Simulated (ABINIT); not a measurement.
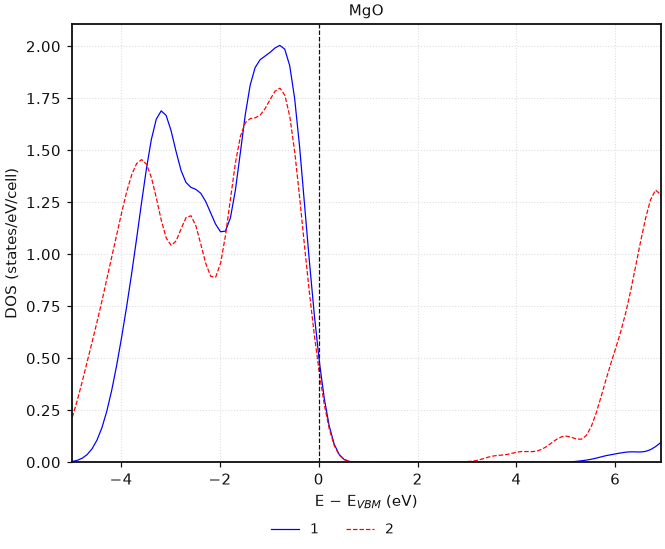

Total densities of states of MgO, space group P-6m2 (No. 187), 2 atoms in the cell (a = 2.938 Å, c = 2.680 Å (hexagonal axes)), by two methods on the same cell. The DOS curves are built from the levels of the k mesh with Gaussians 0.55 eV wide, which also blur the band edges; ripples of that width can come from the mesh. Each is counted from its own valence-band top.

Q: Which curve is which? The methods: PBEsol, TB-mBJ.

A: 1 is TB-mBJ; 2 is PBEsol. TB-mBJ gives a gap of 5.33 eV and PBEsol gives a gap of 2.92 eV.

Settings. TB-mBJ: JTH PAW LDA v2.0, no spin polarisation, no spin-orbit coupling, 10×10×10 k mesh, 762 eV cutoff, Fermi-Dirac smearing of 0.05 eV (ABINIT). PBEsol: JTH PAW PBE v2.0, no spin polarisation, no spin-orbit coupling, 10×10×10 k mesh, 626 eV cutoff, Fermi-Dirac smearing of 0.05 eV (ABINIT).

Gaps are the smallest over all k points computed. The PAW data sets were made with another functional. The usual form of MgO is rocksalt. TB-mBJ: the constant c of TB-mBJ comes from the pseudo density here, which moves gaps by up to 0.3 eV between sets of potentials. LDA, GGA and most meta-GGA functionals understate gaps.

Wall time of the runs with 2 atoms in the input: PBEsol band structure, 27 s; TB-mBJ band structure, 5.2 min. They ran on one thread of Arm Neoverse V2. Launch command: `abinit run.abi > log 2>&1`. Each time covers all that its run computed. The hosts were shared, so the times are rough.
